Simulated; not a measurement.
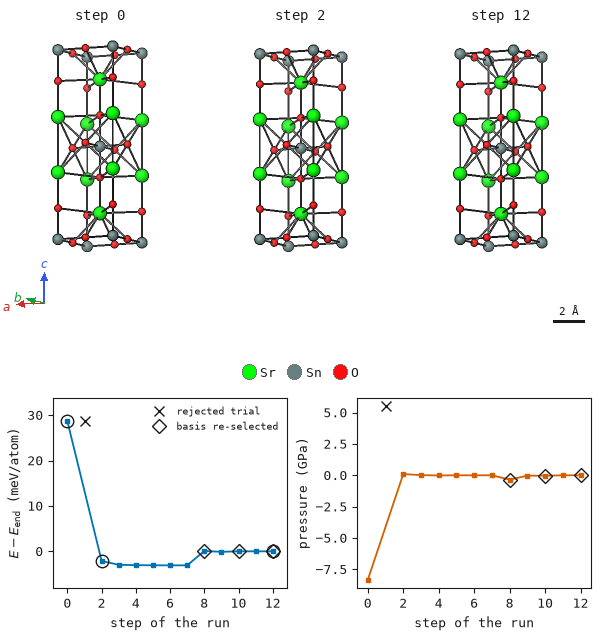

Frames of a relaxation of a crystal of Sr$_{2}$SnO$_{4}$ (built on the measured structure type), marked on the history of the run. The picture is a ball-and-stick view of the conventional cell (2 times the calculation's cell), seen from a free direction. Lengths and directions refer to the drawn axes.

Computed with DFT, LDA, plane waves, PAW.

The input:
```yaml
crystal:
  lattice:
    - [-2.0568494567, 2.0568494567, 6.3335739879]
    - [2.0568494567, -2.0568494567, 6.3335739879]
    - [2.0568494567, 2.0568494567, -6.3335739879]
  atoms:
    - { symbol: Sr, position: [0.3538019986, 0.3538019986, 0.0] }
    - { symbol: Sr, position: [0.6461980014, 0.6461980014, 0.0] }
    - { symbol: Sn, position: [0.0, 0.0, 0.0] }
    - { symbol: O, position: [0.1642228121, 0.1642228121, 0.0] }
    - { symbol: O, position: [0.8357771879, 0.8357771879, 0.0] }
    - { symbol: O, position: [0.0, 0.5, 0.5] }
    - { symbol: O, position: [0.5, 0.0, 0.5] }
kpoints:
  mp_grid: { grid: [8, 8, 8] }
hamiltonian:
  xc: lda
scf:
  occupations: { method: fermi_dirac, width: 0.02 }
relax:
  f_tol: 0.005
  cell: {}
output:
  write_density: true
  write_potential: true
  elf: true
  volumetric_format: npy
```

Run as
```bash
dft run input.yaml --threads 4 --pin off --max-ram 7372MiB --backend cpu --events-out ev --progress --plain --runs-dir out
```

Q: Describe the path.

A: The energy falls by 28.6 meV per atom in 8 accepted moves (12 points after the start). Largest force component: 0.26 eV/Å at the start, under 0.0001 eV/Å at the end. Pressure: −8.33 GPa at the start and 0.00 GPa at the end. The line search rejected the trial step at point 1 of the run, counted from 0. The SCF was repeated 3 times at an unchanged geometry on a basis and grid sized afresh for the cell, which shifted the energy by 3.2 meV per atom at most. The largest moves relative to the cell, 0.008 Å, are those of O4 and O5. O4 goes along +c. Largest moves by element: O 0.008 Å, Sr 0.002 Å. Sn stays in place. Cell: a = b 4.114 → 4.013 Å (−2.5 %), c 12.667 → 12.405 Å (−2.1 %). Volume −6.8 %. Some distances before and after: Sr1–O5 2.918 → 2.847 Å, Sr1–O6 2.768 → 2.703 Å, Sr1–O4 2.401 → 2.346 Å, Sn3–O6 2.057 → 2.006 Å. The space group stays I4/mmm (No. 139). Cost: 60 s on 4 threads of Arm Neoverse V1, on a shared host, peak memory 0.54 GiB. Energy changes below include the shifts from bases selected anew. From step 0 to 2: volume −6.4 %, energy −30.8 meV per atom. From step 2 to 12: O atoms move most (0.02 Å), volume −0.5 %, energy +2.1 meV per atom.
